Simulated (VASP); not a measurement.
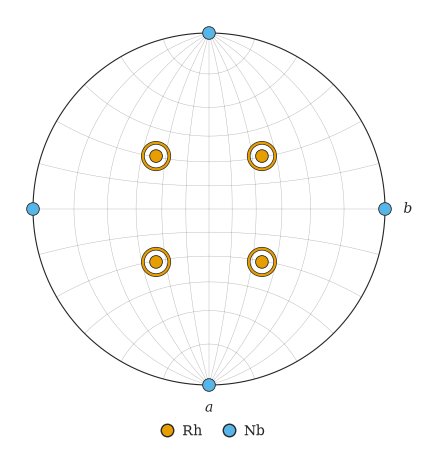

Crystal: NbRh, the end point of a relaxation with VASP Kohn-Sham DFT of a periodic cell, optB88-vdW, VASP PAW PBE potentials, recommended in VASP. Directions from one niobium atom at (0, 0, 0) to its bonded neighbours, in stereographic projection down c (filled: above the plane of the page or in it, open: below). Symmetry computed with spglib at a tolerance of 0.002 Å; standard conventional cell.

Neighbours are counted up to 3.14 Å for Rh, 3.19 Å for Nb.

```cif
data_structure
_symmetry_space_group_name_H-M 'P 1'
_symmetry_Int_Tables_number 1
_cell_length_a 2.8526
_cell_length_b 2.8526
_cell_length_c 3.8842
_cell_angle_alpha 90.000
_cell_angle_beta 90.000
_cell_angle_gamma 90.000
_cell_volume 31.61
loop_
_atom_site_label
_atom_site_type_symbol
_atom_site_fract_x
_atom_site_fract_y
_atom_site_fract_z
_atom_site_occupancy
Rh1 Rh 0.50000 0.50000 0.50000 1
Nb1 Nb 0.00000 0.00000 0.00000 1
```

How many neighbours are there, and at what angles?

Answer. 12: 8 Rh at 2.80 Å, 4 Nb at 2.85 Å. Angles between bonds: 59° (16×), 61° (8×), 88° (4×), 90° (4×), 92° (4×), 119° (8×), 121° (16×), 180° (6×).

What is the site's symmetry in the crystal?

Answer. Point group 4/mmm (D4h), order 16: one fourfold axis, four twofold axes, five mirror planes, an inversion centre. In No. 123, P4/mmm this is Wyckoff position 1a.

Time and hardware: the optB88-vdW cell relaxation behind this (2 atoms in its input) took 2.1 min on one MPI rank of Intel Xeon 6975P-C (Granite Rapids). The command was `mpirun -np 1 vasp_std > vasp.out`. The host was shared with other jobs.
